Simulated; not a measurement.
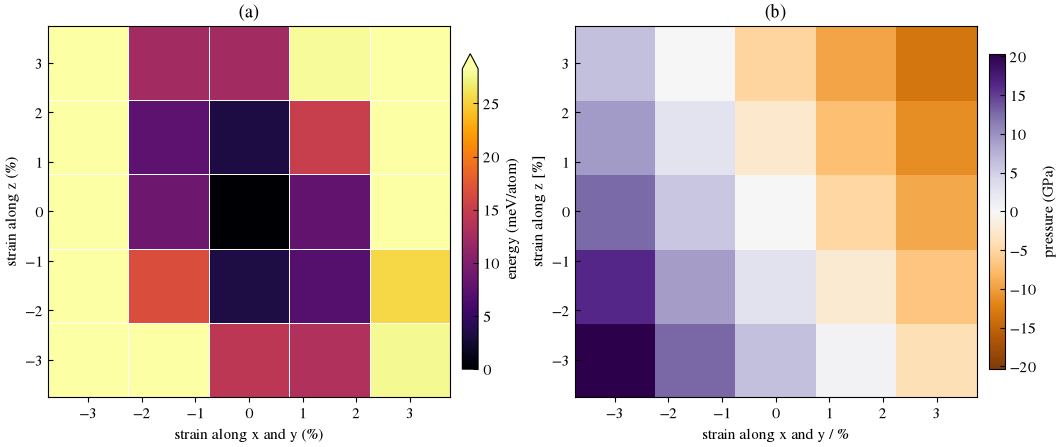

Al₂Ru (I4/mmm, No. 139; 3 atoms in the cell). The cell is strained homogeneously, by one strain along x and y and another along z, with fractional coordinates fixed (x along [1 0 0], z along [0 0 1] of the conventional cell). First axis: strain along x and y. Second axis: strain along z. The scan uses a 5 × 5 grid. Points are written as (first, second). Energies are in meV/atom, from the lowest grid point. Method: DFT PBEsol, scalar-relativistic, plane waves, PAW. Settings: cutoff 420 eV, k-mesh 22×22×22, gaussian smearing 0.15 eV, no spin polarisation.

Panel (a) is the energy; panel (b) is the computed pressure, in GPa.

Drawn: one coloured cell a grid point, one colour for all values above the top of the scale.

### How does the pressure vary over the map, and what is it at the lowest grid point?

It runs from −13.3 GPa at (3.0 %, 3.0 %) to 20.4 GPa at (−3.0 %, −3.0 %). At the lowest grid point, (0.0 %, 0.0 %), it is 0.0 GPa.

```csv
"strain along z ↓, strain along x and y →",−3.0,−1.5,0.0,1.5,3.0
3.0,6.2,0.1,−5.1,−9.6,−13.3
1.5,9.3,2.8,−2.7,−7.4,−11.4
0.0,12.6,5.8,0.0,−5.0,−9.2
−1.5,16.3,9.1,3.0,−2.3,−6.8
−3.0,20.4,12.8,6.3,0.7,−4.1
```
